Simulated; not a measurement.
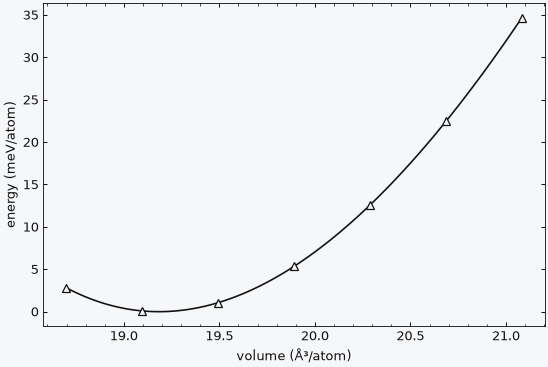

The plot gives the computed energy against volume for GaAs, space group Pmm2 (No. 25).

The given structure:
```cif
data_structure
_symmetry_space_group_name_H-M 'P 1'
_symmetry_Int_Tables_number 1
_cell_length_a 2.6751
_cell_length_b 5.2695
_cell_length_c 2.8221
_cell_angle_alpha 90.000
_cell_angle_beta 90.000
_cell_angle_gamma 90.000
_cell_volume 39.78
loop_
_atom_site_label
_atom_site_type_symbol
_atom_site_fract_x
_atom_site_fract_y
_atom_site_fract_z
_atom_site_occupancy
As1 As 0.00000 0.00000 0.00061 1
Ga1 Ga 0.00000 0.50000 0.64939 1
```

Computed with an electronic-structure code: all-electron LAPW DFT, no spin polarisation; energies at scaled volumes of the given cell, shape and fractions fixed, counted from the fit's minimum, third-order Birch-Murnaghan fit. Level: r2SCAN.

- k mesh: 10×5×9
- occupations: Fermi–Dirac
- smearing width: 0.05 eV
- potentials: all electron LAPW, scalar relativistic
- program settings: basis error eV/atom 0.001

This calculation gives: equilibrium volume 19.18 Å³/atom and bulk modulus 70.2 GPa.

Now the level changes from r2SCAN to PBEsol. What happens?

The equilibrium volume falls from 19.18 to 18.81 Å³/atom (−1.9 %) and the bulk modulus rises from 70.2 to 71.9 GPa (+2.4 %).

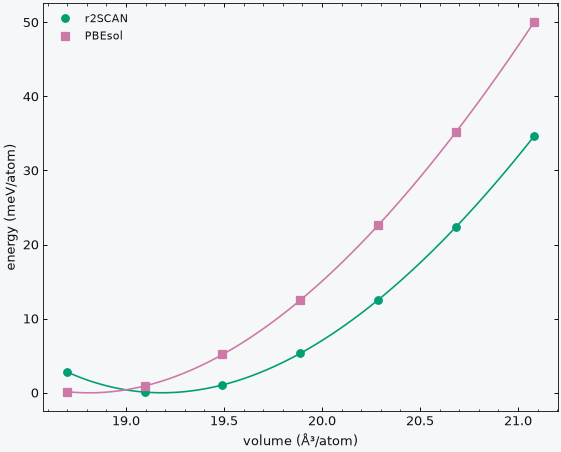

The two results together.

For both, limits of the calculation: the atomic fractions, and in a volume scan the shape, are frozen while scaling, which makes layered, chain and framework solids too stiff.

V0 and the bulk modulus come from third-order Birch–Murnaghan fits.

Wall time of the runs with 2 atoms in the input: PBEsol equation of state, 5.3 min; r2SCAN equation of state, 6 min. They ran on one thread of Arm Neoverse V1. This isn't a like-for-like benchmark. The hosts were shared, so the times are rough. The program was a development build.
